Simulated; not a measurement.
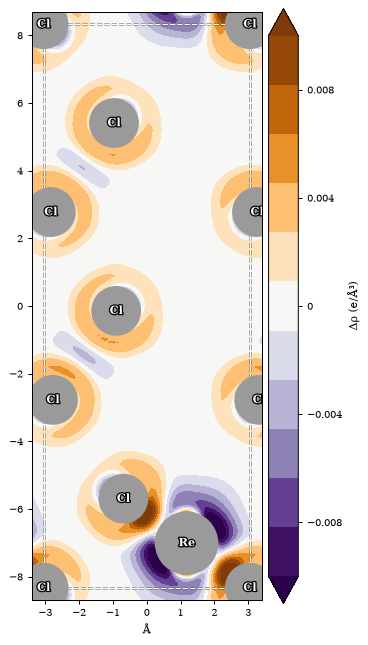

ReCl₆: difference of two self-consistent densities at the same geometry, ρ(r2SCAN) − ρ(PBE), on the (100) plane of the conventional cell. Grey discs cover the cores, where the PAW densities can't be compared. Cores are masked to 0.9 Å (Re) and 0.7 Å (Cl).

Space group R-3; spin-polarised. Spin-orbit coupling, left out here, splits and shifts the levels of such heavy elements, by tenths of an eV up to several eV. r2SCAN tends to overestimate the moments of metals. The cell comes from a database of computed structures, not from a measurement.

Both runs: unnamed code, scalar-relativistic, plane waves and PAW, same cutoff, k-points and PAW files (made with PBE).

What differs between the two levels of theory?

Against PBE, and outside the masked cores, the largest gain lies at the edge of the masked core of Cl, and the largest loss lies at the edge of the masked core of Re. Bader charges are Re +1.99 and Cl −0.33 e with PBE and Re +2.12 and Cl −0.35 e with r2SCAN. At this volume the pressure is 1 GPa with PBE and 0 GPa with r2SCAN. The integrated |spin density| goes from 1.1 to 1.2 μB in the cell of the calculation.

Run times: 54 s (r2SCAN) and 30 s (base cell), on 2 threads of AMD EPYC 9R45 96-Core Processor (Zen 5) (shared host).
